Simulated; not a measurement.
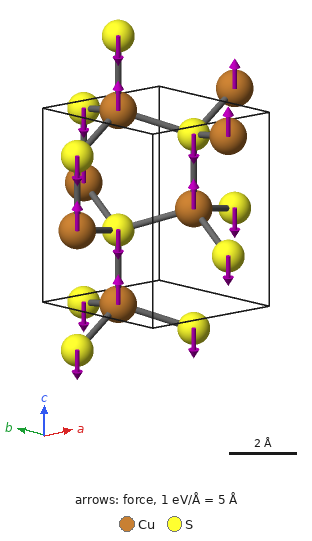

Starting geometry of a crystal of CuS (a generated structure, set up in P6_3mc) (coarse preliminary run) with the computed forces as purple arrows. Style: ball-and-stick. Shown: the cell of the calculation, from a free direction.

Case: Mg → Cu on all its sites, cell and atoms relaxed.

Method: DFT PBEsol, scalar-relativistic, plane waves, PAW. Set-up: plane-wave cutoff 420 eV; k-point mesh 6 × 6 × 4; occupations gaussian; smearing width 0.1 eV; no spin polarisation; cell and atoms relaxed; force threshold 0.05 eV/Å; at most 60 steps.

**Is this structure relaxed? If not, where do the atoms go?**

It isn't relaxed: the largest force vector, on Cu atoms, is 0.19 eV/Å. The atoms end up moving mostly along the starting forces (cosine between the two patterns 1.00). Over 4 accepted moves (5 points after the start) the energy falls by 0.821 eV per cell of the calculation. The largest force component goes from 0.19 to 0.013 eV/Å. Pressure: −12.49 GPa at the start and −0.06 GPa at the end. The SCF was repeated once at an unchanged geometry on a basis and grid sized afresh for the cell, which shifted the energy by 4.3 meV per cell of the calculation at most. The largest moves relative to the cell, 0.061 Å, are those of Cu and S atoms. Largest moves by element: Cu 0.061 Å, S 0.061 Å. The drawn cell changes as follows: a = b 3.930 → 3.575 Å (−9.0 %), c 6.259 → 6.088 Å (−2.7 %); the volume changes by −19.5 %. Among the contacts that change: Cu–S 2.394 → 2.207 Å, Cu–S 2.386 → 2.227 Å. Among the angles between lasting bonds that change: Cu–S–Cu 110.9° → 106.8°, S–Cu–S 110.9° → 106.8°, S–Cu–S 108.0° → 112.1°. The space group stays P6_3mc (No. 186).

Timing: the PBEsol cell relaxation behind this (4 atoms in its input) took 35 s of wall time on one thread of Arm Neoverse V1, with a peak memory of 0.34 GiB. The command was `dft run input.yaml --threads 1 --pin off --max-ram 2560MiB --backend cpu --events-out ev --progress --plain --runs-dir out`. The host was shared, so the time is rough. The program was a development build.
